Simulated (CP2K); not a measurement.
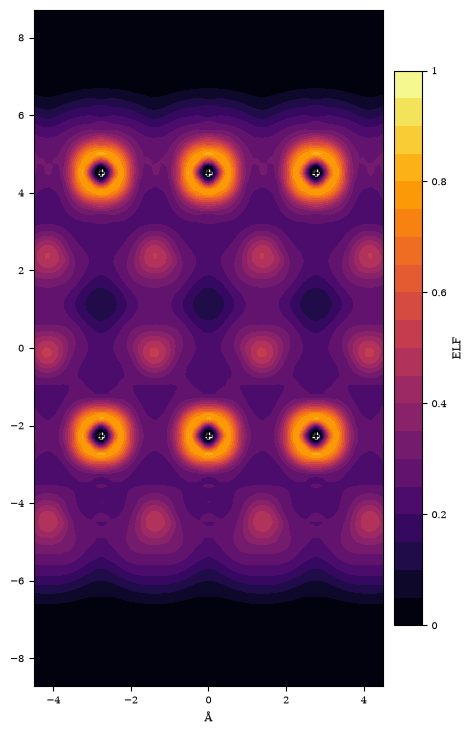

The electron localisation function on a plane through atoms (crosses mark nuclei in the plane).

All numbers below come from Kohn-Sham DFT of a periodic cell, PBE, GTH-PBE with UZH-TZVP basis in CP2K.

Candidates:
A. Pt (slab), a = 2.77 Å, b = 2.77 Å, c = 24.04 Å, α = 90.00°, β = 90.00°, γ = 120.00°. Not relaxed (largest force component 0.5 eV/Å).
B. GaSb, a = 3.18 Å, b = 4.21 Å, c = 4.21 Å, α = 81.78°, β = 67.78°, γ = 67.78°. Space group P1; a structure from a database of computed crystals, not necessarily the ambient phase; changed on purpose from its base cell (atoms moved at random by about 0.05 A).
C. ZrO2, a = 4.02 Å, b = 4.02 Å, c = 10.69 Å, α = 90.00°, β = 90.00°, γ = 90.00°. Space group I4₁/amd; a structure from a database of computed crystals, not necessarily the ambient phase; computed pressure about 4 GPa in this cell.

Which candidate gave the map?

Candidate A: Pt on the (100) plane of the calculation cell, a cut from vacuum to vacuum, which holds Pt. Pt–Pt (2.77 Å): the ELF is about 0.30 at the midpoint: no localised pair shows between them.

Run times: 3 timed runs behind this took 83 s to 5.1 min of wall time each, on 1 to 2 threads or MPI ranks of various Arm Neoverse and Intel Xeon processors. Launch command of the longest: `OMP_NUM_THREADS=1 cp2k.psmp -i zro2_scf.inp -o zro2_scf.out`. The hosts were shared, so the times are rough.
